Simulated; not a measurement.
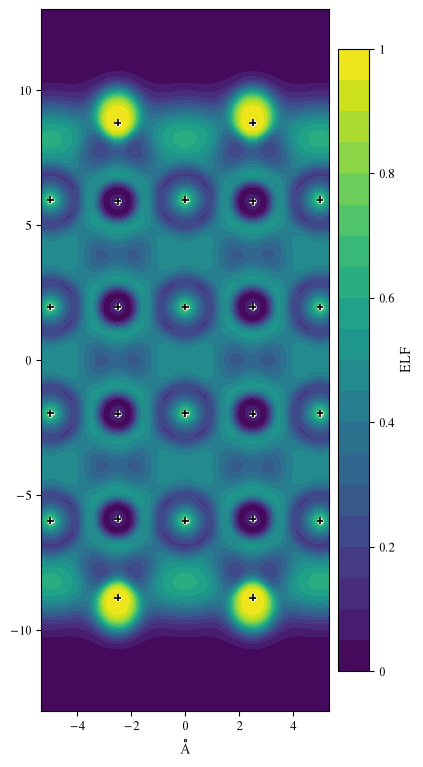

The electron localisation function on a plane through atoms (crosses mark nuclei in the plane).

The calculation used DFT LDA, scalar-relativistic, plane waves, PAW.

Candidates:
A. TlBiSe$_{2}$, a = 4.24 Å, b = 4.24 Å, c = 22.33 Å, α = 90.00°, β = 90.00°, γ = 120.00°. Space group R-3m; a generated structure, not necessarily the stable one.
B. Al$_{9}$Ni$_{9}$H (slab), a = 5.00 Å, b = 5.00 Å, c = 32.33 Å, α = 90.00°, β = 90.00°, γ = 70.53°. Computed without spin polarisation.
C. Ni, a = 3.42 Å, b = 3.42 Å, c = 3.42 Å, α = 90.00°, β = 90.00°, γ = 90.00°. Space group Fm-3m; spin-polarised.

**Which system is this?**

Candidate B: Al$_{9}$Ni$_{9}$H on the (100) plane of the calculation cell, a cut from vacuum to vacuum, which holds Ni, Al and H.

Time and hardware: 3 timed runs behind this took 11 s to 4.9 min of wall time each, on 1 to 8 threads of various AMD EPYC and Intel Xeon processors. The hosts were shared with other jobs. The program was a development build.
